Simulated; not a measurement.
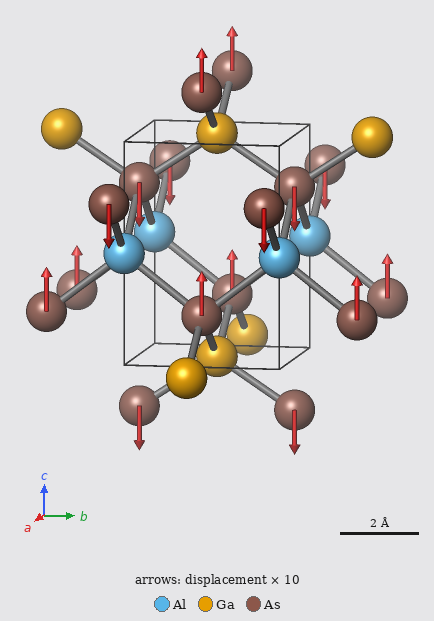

This is a relaxation of solid AlGaAs2 (a generated structure, set up in P-4m2) (coarse preliminary run). The starting structure is drawn; red arrows show the displacements (the part carried along by the change of the cell is left out), 10 times their true length.

Style: ball-and-stick. Shown: the cell of the calculation, slightly off an axis.

Case: In → Al on all its sites, cell and atoms relaxed.

Computed with DFT PBE, scalar-relativistic, plane waves, PAW. Settings: plane-wave cutoff 420 eV; k-point mesh 6 × 6 × 4; occupations gaussian; smearing width 0.1 eV; no spin polarisation; cell and atoms relaxed; force threshold 0.05 eV/Å; at most 60 steps.

> Atoms of which element are displaced furthest, and by how much?

Arsenic: up to 0.12 Å, against 0.00 Å for aluminium.

> What did the optimiser do to the structure, and how much energy did it gain?

After 2 accepted moves (3 points after the start) the energy has fallen by 46.5 meV per atom. The largest force component goes from 1.3 to 0.028 eV/Å. The pressure goes from −1.67 to −0.14 GPa. At 1 point the geometry stayed and the basis and grid were re-selected for the new cell (energy shift of 0.1 meV per atom at most each time). The largest moves relative to the cell, 0.12 Å, are those of As atoms. Al and Ga stay in place. Cell: a = b 4.091 → 4.071 Å (−0.5 %), c 5.832 → 5.708 Å (−2.1 %). Volume −3.1 %. Among the contacts that change: Al–As 2.579 → 2.482 Å, As–Ga 2.448 → 2.490 Å. Bond angles that change, for instance: As–Al–As 105.0° → 110.2°, Al–As–Al 105.0° → 110.2°, As–Ga–As 113.3° → 109.7°. The space group stays P-4m2 (No. 115). The run took 60 s on 1 thread of Arm Neoverse N1, with other jobs on the host, peak memory 0.37 GiB.
